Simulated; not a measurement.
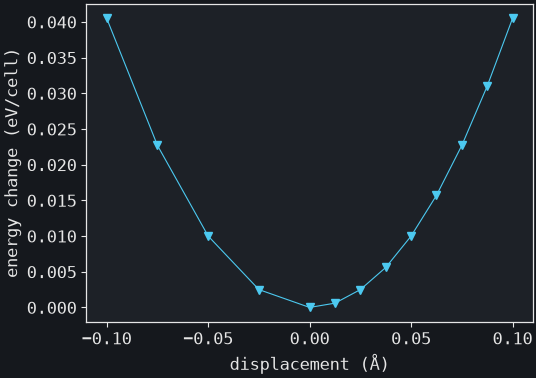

The picture above shows the energy change against displacement for SnSe₂, space group P-3m1 (No. 164).

The given structure:
```yaml
crystal:
  lattice:
    - [3.87175, 0.00000, 0.00000]
    - [-1.93587, 3.35303, 0.00000]
    - [0.00000, 0.00000, 6.98802]
  atoms:
    - { symbol: Sn, position: [0.00000, 0.00000, 0.00000] }
    - { symbol: Se, position: [0.33333, 0.66667, 0.22815] }
    - { symbol: Se, position: [0.66667, 0.33333, 0.77185] }
```

Calculation: all atoms of one element of a crystal moved along a line, all else fixed, by plane-wave density functional theory with PAW datasets, free energies less that of the undisturbed cell, pressure positive in compression; scalar-relativistic. Level: PBE, no spin polarisation.

```tsv
setting	value
wave cutoff	420 eV
k mesh	12×12×4
occupations	Gaussian
smearing width	0.05 eV
k shift	(0, 0, 0) (mesh steps)
start	relaxed
moved element	Se
direction	(0, -0.8141, -0.5807) (Cartesian unit vector)
```

The points at displacement −0.075, −0.025, 0.05 and 0.1 follow from computed ones by symmetry.

From this curve and the settings, what does the calculation give for the force along the direction (sum over moved atoms), pressure and gap on the k mesh at the same points?

The force along the direction (sum over moved atoms) falls from 0.82 eV/Å at displacement −0.1000 Å to −0.82 eV/Å at 0.1000 Å, and changes sign near 0.000 Å. The pressure goes from 0.207 GPa at displacement −0.1000 Å to 0.207 GPa at 0.1000 Å, not monotonically, with a low of 0.014 GPa at 0.0000 Å. The gap on the k mesh stays open and runs from 0.591 eV at displacement −0.1000 Å to 0.591 eV at 0.1000 Å, with its largest value, 0.701 eV, at 0.0000 Å.

```
displacement (Å)  force along the direction (sum over moved atoms) (eV/Å)  pressure (GPa)  gap on the k mesh (eV)
         -0.1000                                                     0.82           0.207                   0.591
         -0.0750                                                     0.61           0.122                   0.645
         -0.0500                                                     0.40           0.062                   0.680
         -0.0250                                                     0.20           0.026                   0.697
          0.0000                                                     0.00           0.014                   0.701
          0.0125                                                    -0.10           0.017                   0.700
          0.0250                                                    -0.20           0.026                   0.697
          0.0375                                                    -0.30           0.041                   0.691
          0.0500                                                    -0.40           0.062                   0.680
          0.0625                                                    -0.51           0.089                   0.664
          0.0750                                                    -0.61           0.122                   0.645
          0.0875                                                    -0.71           0.161                   0.623
          0.1000                                                    -0.82           0.207                   0.591
```

Cost: 9 of the runs behind this (PBE single point; inputs of 3 atoms) needed 6.4 to 48 s of wall time each (median 30 s), on one thread of Arm Neoverse V2. Launch command: `dft run input.yaml --threads 1 --pin off --max-ram 2560MiB --backend cpu --events-out ev --progress --plain --runs-dir out`. The hosts were shared with other jobs. The program was a development build.
